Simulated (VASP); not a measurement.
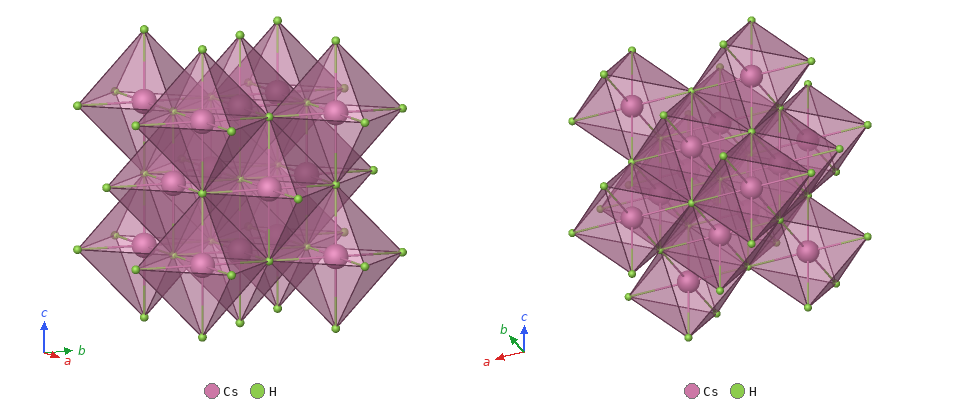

Polyhedra are drawn about Cs (bonds: Cs–H below 3.6 Å); other atoms are plain spheres. Two views of the same piece.

The compound is CsH (space group Fm-3m, No. 225), taken as an entry of the Crystallography Open Database, as set up for an electronic-structure calculation.

Q: What figure surrounds each Cs atom, and what does it share with the other drawn polyhedra?

A: Cs: CsH6 octahedron, sharing corners with six neighbours and edges with twelve neighbours.

Q: What is the connectivity of the polyhedra: isolated, groups, chains, layers or framework?

A: They form a three-dimensional framework of corner- and edge-sharing octahedra.

Q: How far apart are the centres of linked polyhedra?

A: Centre to centre across a shared corner: 6.38 Å; across a shared edge: 4.51 Å.

The PBE single point behind this (2 atoms in its input) took 45 s (wall time) on one MPI rank of AMD EPYC 7R43 (Zen 3). The command was `mpirun -np 1 vasp_std > vasp.out`. The host was shared with other jobs, which can slow a run.
